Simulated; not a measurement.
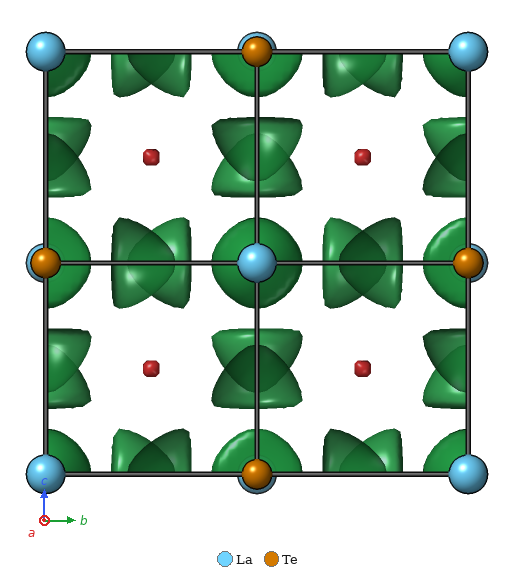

*LaTe. Density of the crystal less the densities of its La sublattice and of the rest (Te), each computed alone with the atoms in place (the rest with spin, the La sublattice without): green surfaces at +0.02 and red ones at −0.02 e/Å³, in the conventional cell seen along the a axis (the regions close to the nuclei are left out). Cores are masked to 1.0 Å (La) and 0.9 Å (Te).*

Space group Fm-3m.

Theory: DFT PBE, scalar-relativistic, plane waves, PAW.

Core electrons are frozen (PAW), so the fields are smoothed inside the atomic spheres.

> Which way does charge flow, and where does it go?

Over the whole cell, outside the masked cores, the largest gain, 0.04 e/Å³, lies 1.3 Å from a tellurium nucleus and 1.9 Å from a lanthanum one, and the largest loss, 0.02 e/Å³, lies 2.8 Å from a lanthanum nucleus and 2.8 Å from a tellurium one.
- About 0.4 e is rearranged for each La atom.
- By Bader's partition La carries +1.40 e, so it gives electrons to the rest.

> How much energy binds the La sublattice to the rest, with both frozen?

E(crystal) − E(La sublattice) − E(rest) is −5.8 eV for each La atom (negative: bound). The references are the frozen sublattices, not the elements, so this isn't a formation energy. A moment in a sublattice run without spin would make it less negative.

Run times: 16 s (whole crystal), 18 s (the rest) and 6.2 s (sublattice La), on 1 thread of Arm Neoverse N1, with other jobs on the host.
